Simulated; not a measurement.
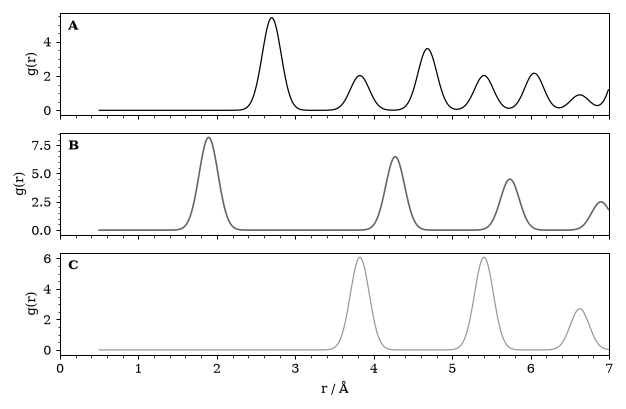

Element-resolved g(r), computed from the atomic positions of WO3, each distance broadened by a Gaussian of σ = 0.12 Å. It is based on the input geometry of an electronic-structure calculation (not necessarily at equilibrium).

```cif
data_structure
_symmetry_space_group_name_H-M 'P 1'
_symmetry_Int_Tables_number 1
_cell_length_a 3.8261
_cell_length_b 3.8261
_cell_length_c 3.8261
_cell_angle_alpha 90.000
_cell_angle_beta 90.000
_cell_angle_gamma 90.000
_cell_volume 56.01
loop_
_atom_site_label
_atom_site_type_symbol
_atom_site_fract_x
_atom_site_fract_y
_atom_site_fract_z
_atom_site_occupancy
W1 W 0.00000 0.00000 0.00000 1
O1 O 0.00000 0.00000 0.50000 1
O2 O 0.00000 0.50000 0.00000 1
O3 O 0.50000 0.00000 0.00000 1
```

**Assign each lettered curve to its atom pair.**

panel A is O–O (first distance 2.71 Å); panel B is W–O (first distance 1.91 Å); panel C is W–W (first distance 3.83 Å).

**Give the first two coordination shells of each pair (distances closer than 0.12 Å counted as one shell; neighbours averaged over all atoms of the first element).**

```csv
pair,first shell (Å),neighbours in it,second shell (Å),neighbours in the second
O–O,2.71,8 O per O,3.83,6
W–O,1.91,6 O per W,4.28,24
W–W,3.83,6 W per W,5.41,12
```

A run of the PBE single point behind this (32 atoms in its input) needed 3.8 s of wall time on 4 threads of Arm Neoverse V2, with a peak memory of 1.5 GiB. The command was `dft run input.yaml --threads 4 --pin off --max-ram 8192MiB --backend cpu --events-out ev --progress --plain --runs-dir out`. The host was shared, so the time is rough. The program was a development build.
